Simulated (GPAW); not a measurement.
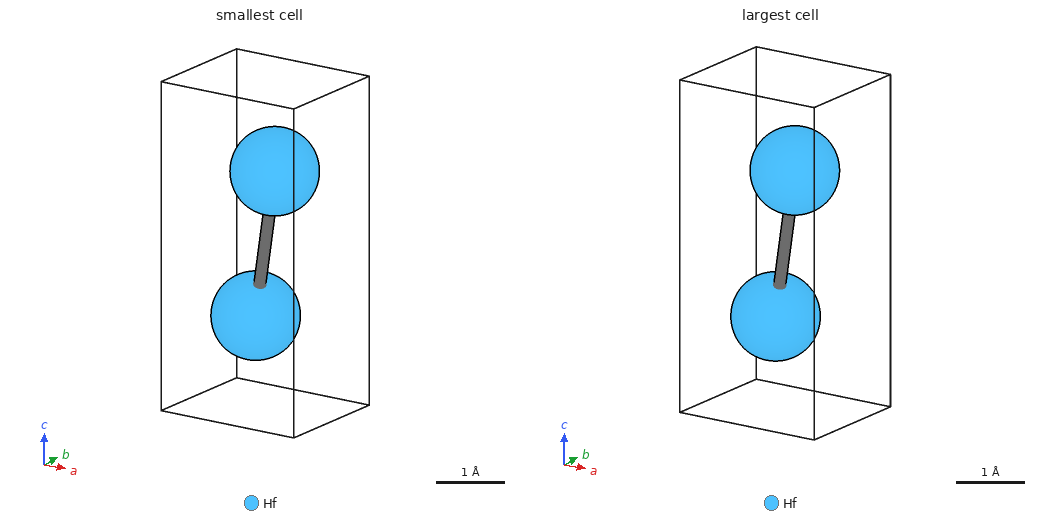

Hf, hexagonal close-packed (Mg type), space group P6₃/mmc (No. 194), relaxed (cell and atoms, zero pressure) with five choices of dispersion term on top of PBEsol; the smallest and the largest of the relaxed conventional cells are drawn to one scale (sticks follow a distance rule). The start was a structure as deposited in the Crystallography Open Database.

Alike in all runs: GPAW 26.7.0; functional PBEsol; potentials PAW data sets generated in the run's folder for this functional; cutoff 600 eV; k mesh 8 × 8 × 5 on the run's cell of 2 atoms; occupations fermi-dirac, width 0.05 eV; no spin polarisation; no spin-orbit coupling. All runs are metallic.

| level | volume (Å³/atom) | a (Å) | c (Å) |
| --- | --- | --- | --- |
| D3(BJ)-ATM | ? | ? | ? |
| D3 | 21.14 | 3.136 | 4.964 |
| none | 21.72 | 3.166 | 5.004 |
| D4 | 21.55 | 3.158 | 4.991 |
| D3(BJ) | 21.01 | 3.130 | 4.952 |

> What does D3(BJ)-ATM give?

Volume 21.11 Å³/atom; a 3.135 Å; c 4.959 Å. That is between D3(BJ) and D3 in volume.

> Order the levels by the relaxed volume, smallest first.

D3(BJ) (21.01 Å³/atom), D3(BJ)-ATM (21.11 Å³/atom), D3 (21.14 Å³/atom), D4 (21.55 Å³/atom), none (21.72 Å³/atom). Rows within a few tenths of a per cent can't be told apart.

Caveat: later steps reuse the first step's grids; pairwise dispersion terms can overbind metals strongly; spin-orbit coupling is left out, which matters for Hf, if less for volumes and forces than for levels.

Cost: 5 timed runs behind this (inputs of 2 atoms) took 70 s to 1.8 min of wall time each (median 1.7 min), on one thread of Arm Neoverse V1. For example: PBEsol cell relaxation, 70 s; PBEsol+D4 cell relaxation, 72 s; PBEsol+D3(BJ) cell relaxation, 1.7 min; PBEsol+D3 cell relaxation, 1.8 min. Each time covers all that its run computed. The hosts were shared with other jobs, which can slow a run.
